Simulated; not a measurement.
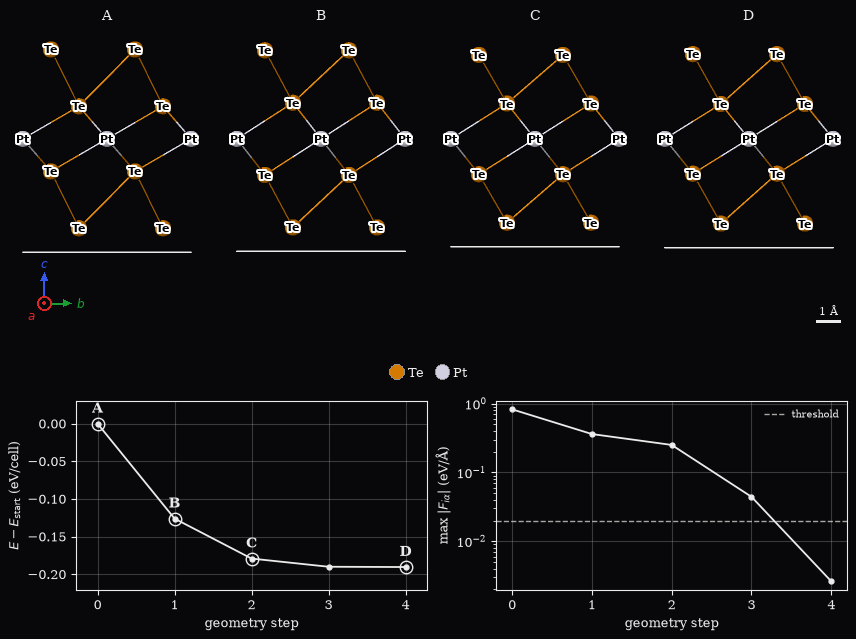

Frames of a relaxation of a slab of composition Te4Pt (cut from the P-3m1 phase), marked on the history of the run. A ball-and-stick model of the 2 × 2 repeat of the cell, outlined in the plane, without the vacuum, seen along the a axis.

The slab is the (0 0 1) face of Te2Pt.

Level of theory: DFT PBE+D3(BJ), scalar-relativistic, plane waves, PAW.

Input
```yaml
crystal:
  lattice:
    - [4.0533413749, 0.0, 0.0]
    - [-2.0266706875, 3.5102966009, 0.0]
    - [0.0, 0.0, 22.462729532]
  atoms:
    - { symbol: Te, position: [0.3333333333, 0.6666666667, 0.3338864046] }
    - { symbol: Te, position: [0.6666666667, 0.3333333333, 0.4394731562] }
    - { symbol: Pt, position: [0.0, 0.0, 0.5] }
    - { symbol: Te, position: [0.3333333333, 0.6666666667, 0.5605268438] }
    - { symbol: Te, position: [0.6666666667, 0.3333333333, 0.6661135954] }
basis:
  ecutwfc: 420
kpoints:
  mp_grid: { grid: [9, 9, 1] }
hamiltonian:
  xc: pbe
  dispersion: d3bj
scf:
  occupations: { method: gaussian, width: 0.1 }
output:
  forces: true
  eigenvalues: true
  write_density: true
  write_potential: true
  elf: true
  volumetric_format: npy
relax:
  adjacent_minimum: "off"
  f_tol: 0.02
  max_steps: 60
efield:
  axis: 3
  dipole_correction: true
  ramp_width: 0.04
```

Launched with:
```bash
dft run input.yaml --threads 2 --pin off --max-ram 5632MiB --backend cpu --events-out ev --progress --plain --runs-dir out
```

Question: What happens along the run?

Answer: The largest moves relative to the structure's centre, 0.20 Å, are those of Te1 and Te5. Te5 goes along the normal (−c). Pt stays in place. The cell doesn't change. Among the contacts that change: Te1–Te2 3.332 → 3.132 Å, Pt3–Te4 2.706 → 2.755 Å. Among the angles between lasting bonds that change: Te5–Te4–Te5 74.9° → 80.6°, Pt3–Te4–Te5 164.8° → 170.2°, Te2–Pt3–Te2 97.0° → 94.7°. After 4 geometry steps the energy has fallen by 0.190 eV per cell of the calculation. Largest force component: 0.83 eV/Å at the start, 0.0026 eV/Å at the end. From step 0 to 1: Te atoms move most (0.15 Å), energy −0.126 eV per cell of the calculation. From step 1 to 2: Te atoms move most (0.19 Å), energy −53.1 meV per cell of the calculation. From step 2 to 4: Te atoms move most (0.03 Å), energy −11.2 meV per cell of the calculation.

```tsv
step	E − E(0), meV/atom	largest force component, eV/Å
0	0.00	0.8280
1	-25.21	0.3621
2	-35.83	0.2515
3	-38.00	0.0443
4	-38.07	0.0026
```

Timing: the PBE+D3(BJ) relaxation behind this (5 atoms in its input) needed 64 s of wall time on 2 threads of Intel Xeon Platinum 8259CL (Skylake/Cascade Lake), with a peak memory of 0.62 GiB. The host was shared, and the program was a development build.
